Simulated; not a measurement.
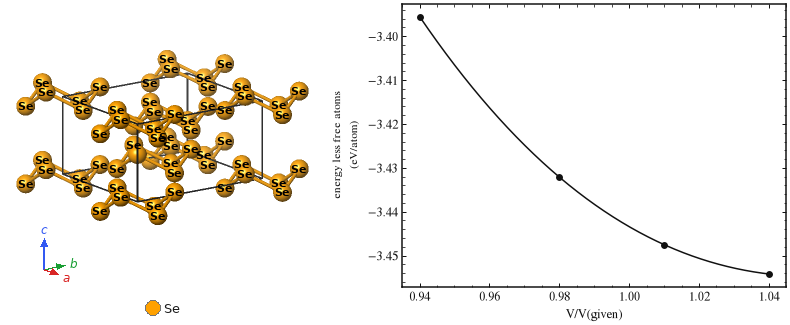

The plot gives the computed energy less free atoms against V/V(given) for Se, space group R-3 (No. 148). The conventional cell is drawn beside the plot.

Structure:
```yaml
crystal:
  lattice:
    - [5.68100, 3.27990, 1.47630]
    - [-5.68100, 3.27990, 1.47630]
    - [0.00000, -6.55990, 1.47630]
  atoms:
    - { symbol: Se, position: [0.28066, 0.16251, 0.91818] }
    - { symbol: Se, position: [0.91818, 0.28066, 0.16251] }
    - { symbol: Se, position: [0.16251, 0.91818, 0.28066] }
    - { symbol: Se, position: [0.71934, 0.83749, 0.08182] }
    - { symbol: Se, position: [0.08182, 0.71934, 0.83749] }
    - { symbol: Se, position: [0.83749, 0.08182, 0.71934] }
```

Method: periodic Kohn-Sham DFT of a crystal at fixed atoms, scaled to the stated factor times the given cell; pressure positive in compression, energy less spherical unpolarised free atoms. Level: PBE.

- method: all-electron LAPW
- relativity: scalar
- k mesh: 6×6×6
- occupations: Fermi–Dirac
- smearing width: 0.01 eV
- basis error target: 1 (meV/atom)
- nucleus: Gaussian

V(given) is 27.51 Å³/atom.

From this curve and the settings, what does the calculation give for the pressure at the same points?

The pressure falls from 6.836 GPa at V/V(given) 0.94 to 0.552 GPa at 1.04.

```csv
V/V(given),pressure (GPa)
0.94,6.836
0.98,3.923
1.01,2.106
1.04,0.552
```

Keep in mind: the volumes run don't bracket the minimum of the energy, so any equilibrium value is extrapolated; the atomic fractions, and in a volume scan the shape, are frozen while scaling, which makes layered, chain and framework solids too stiff.

Timing: 4 timed runs behind this (inputs of 6 atoms) took 79 to 81 s of wall time each, on 2 threads of Intel Xeon Platinum 8488C (Sapphire Rapids). Launch command: `dft run input.yaml --threads 2 --pin off --max-ram 6144MiB --backend cpu --events-out ev --progress --plain --runs-dir out`. The hosts were shared, so the times are rough. The program was a development build.
